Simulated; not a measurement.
Input

```
crystal:
  lattice:
    - [1.802931428, -3.1227688359, 5.7703877395]
    - [1.802931428, -3.1227688359, -5.7703877395]
    - [3.6058628561, 6.2455376718, 0.0]
  atoms:
    - { symbol: Hf, position: [0.5, 0.5, 0.5] }
    - { symbol: Hf, position: [0.0, 1.0, 0.5] }
    - { symbol: Hf, position: [0.5, 0.5, 0.0] }
    - { symbol: Hf, position: [0.0, 1.0, 0.0] }
    - { symbol: S, position: [0.0404696602, 0.2928636731, 0.3333333333] }
    - { symbol: S, position: [0.5404696602, 0.7928636731, 0.3333333333] }
    - { symbol: S, position: [0.0404696602, 0.2928636731, 0.8333333333] }
    - { symbol: S, position: [0.5404696602, 0.7928636731, 0.8333333333] }
    - { symbol: S, position: [0.4595303398, 0.2071363269, 0.1666666667] }
    - { symbol: S, position: [0.9595303398, 0.7071363269, 0.1666666667] }
    - { symbol: S, position: [0.4595303398, 0.2071363269, 0.6666666667] }
    - { symbol: S, position: [0.9595303398, 0.7071363269, 0.6666666667] }
    - { symbol: O, position: [0.2320877668, 0.734397088, -0.0131946856] }
basis:
  ecutwfc: 420
  xc_grid: 2
kpoints:
  mp_grid: { grid: [3, 3, 3], shift: [0.0, 0.0, 0.0] }
hamiltonian:
  xc: pbe
  dispersion: d3bj
scf:
  occupations: { method: gaussian, width: 0.02 }
output:
  forces: true
  stress: false
  eigenvalues: true
  write_density: true
  write_potential: true
  elf: true
  volumetric_format: npy
relax:
  adjacent_minimum: "off"
  f_tol: 0.02
  max_steps: 60
```

Launched as:

```sh
dft run input.yaml --threads 4 --pin off --max-ram 10240MiB --backend cpu --events-out ev --progress --plain --runs-dir out
```

The fields are those of the run's last geometry, not of the input's.

Level of theory: DFT PBE+D3(BJ), scalar-relativistic, plane waves, PAW.

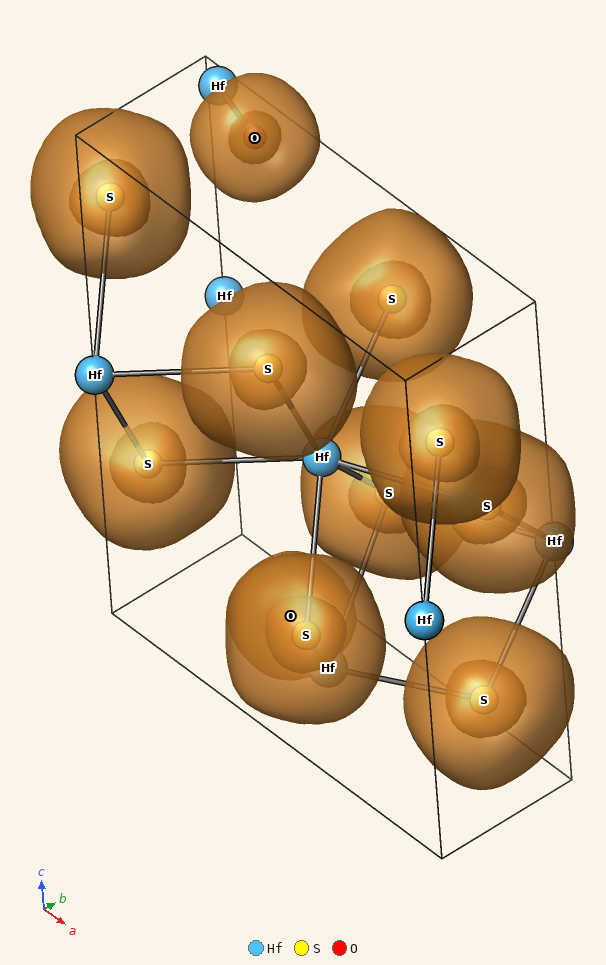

Hf₄S₈O (cell with a defect). Isosurface of the electron localisation function at 0.7 (orange), seen slightly off an axis. Only the valence region is drawn (cores and ρ < 0.01 e/Å³ removed). Sticks mark near contacts.

In a PAW calculation such maps are meaningful between the atoms, not at the nuclei.

**Where are the electrons localised?**

At this value the surface marks out one region wrapped around O (its valence shell) and eight regions wrapped around S (the valence shell of each), counted in one cell of 13 atoms. Any copies at cell faces, edges or corners count once.

Values along the shortest contacts:
Hf–O (2.00 Å): the ELF peaks at about 0.85 in the valence shell of O, 0.6 Å from its nucleus, and drops to about 0.20 between the two atoms; no shared electron pair shows on this line. Hf–S (2.49 Å): the ELF peaks at about 0.85 in the valence shell of S, 0.8 Å from its nucleus, and is about 0.40 at the midpoint.

**Does the calculation make it a metal, or give it a gap?**

It has no gap at the Fermi level at this level of theory.

Timing: the PBE+D3(BJ) relaxation behind this (13 atoms in its input) took 2.5 min (wall time) on 4 threads of Arm Neoverse V2, with a peak memory of 0.97 GiB. The host was shared with other jobs. The program was a development build.
